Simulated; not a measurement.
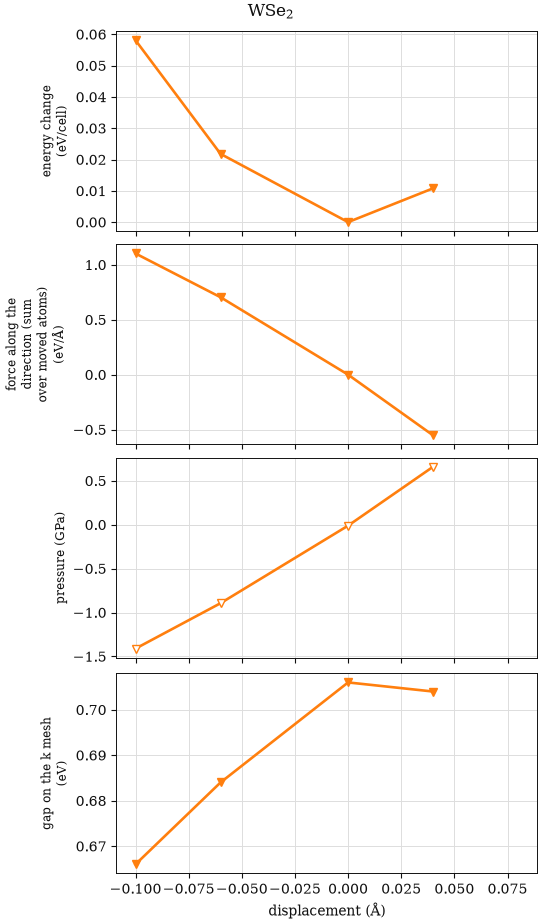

The figure shows the energy change, force along the direction (sum over moved atoms), pressure and gap on the k mesh against displacement for WSe₂, space group P6_3/mmc (No. 194).

Starting cell:
```yaml
crystal:
  lattice:
    - [3.23046, 0.00000, 0.00000]
    - [-1.61523, 2.79766, 0.00000]
    - [0.00000, 0.00000, 12.41450]
  atoms:
    - { symbol: W, position: [0.33333, 0.66667, 0.25000] }
    - { symbol: W, position: [0.66667, 0.33333, 0.75000] }
    - { symbol: Se, position: [0.33333, 0.66667, 0.61458] }
    - { symbol: Se, position: [0.66667, 0.33333, 0.11458] }
    - { symbol: Se, position: [0.33333, 0.66667, 0.88542] }
    - { symbol: Se, position: [0.66667, 0.33333, 0.38542] }
```

Computed with an electronic-structure code: one atom of a crystal moved along a line, all else fixed, by plane-wave density functional theory with PAW datasets, free energies less that of the undisturbed cell, pressure positive in compression; scalar-relativistic. Level: PBEsol with D3(BJ), no spin polarisation.

- wave cutoff: 420 eV
- k mesh: 12×12×4
- occupations: Gaussian
- smearing width: 0.05 eV
- k shift: (0, 0, 0) (mesh steps)
- start: relaxed
- moved atom: 3
- direction: (−0.6433, −0.3714, 0.6695) (Cartesian unit vector)

The point at displacement 0.08 Å is left out of the plot. What does the calculation give there?

```tsv
displacement (Å)	energy change (eV/cell)	force along the direction (sum over moved atoms) (eV/Å)	pressure (GPa)	gap on the k mesh (eV)
0.08	0.0452	-1.18	1.405	0.698
```

Timing: 5 of the runs behind this (PBEsol+D3(BJ) single point; inputs of 6 atoms) took 14 to 76 s of wall time each (median 59 s), on one thread of Intel Xeon Platinum 8488C (Sapphire Rapids). Launch command: `dft run input.yaml --threads 1 --pin off --max-ram 2560MiB --backend cpu --events-out ev --progress --plain --runs-dir out`. The hosts were shared, and the program was a development build.
